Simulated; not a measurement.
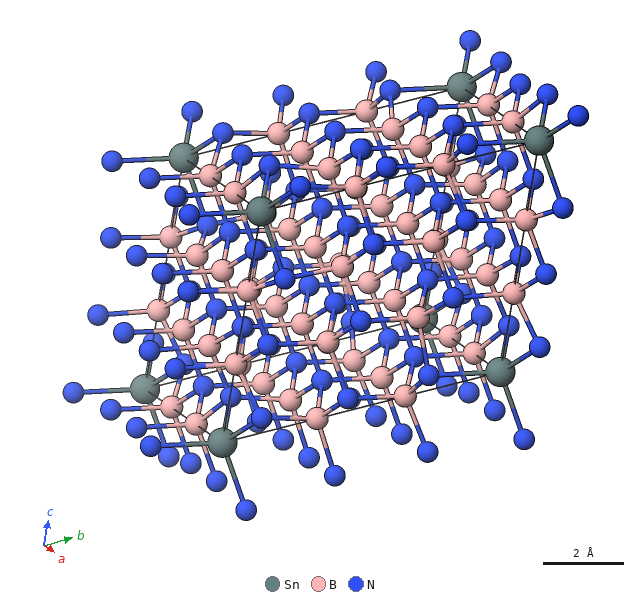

Crystal structure, ball-and-stick style, seen slightly off an axis. The outline marks the simulation cell. A few atoms beyond the faces are included.

The cell is given by a = 7.67 Å, b = 7.67 Å, c = 7.67 Å, α = 60.00°, β = 60.00°, γ = 60.00°.

The composition is SnB$_{26}$N$_{27}$.

What are the crystal system and the lattice centring?

Answer. Face-centred cubic.

What is B bonded to?

Answer. Each B has four N in a distorted tetrahedral arrangement at about 1.5 to 1.6 Å.

To which atoms is each Sn bonded?

Answer. Each Sn has four N in a tetrahedral arrangement at about 1.9 Å.

What is the topology of the bonding, in broad terms?

Answer. The bonds build a three-dimensional framework.

The structure was taken from a structure as deposited in the Crystallography Open Database, repeated into a supercell with a point defect put in. The atoms were relaxed in a fixed cell with the program, DFT, PBE, plane-wave PAW, scalar-relativistic.

At this level of theory the cell isn't at rest (compressed, at 24 GPa), so its distances can differ from those at equilibrium, the more so the softer the solid.

The run behind this (54 atoms in its input) needed 1.8 min on 4 threads of Intel Xeon Platinum 8375C (Ice Lake), with a peak memory of 2.2 GiB. Launch command: `dft run input.yaml --threads 4 --pin off --max-ram 8192MiB --backend cpu --events-out ev --progress --plain --runs-dir out`. The host was shared, and the program was a development build.
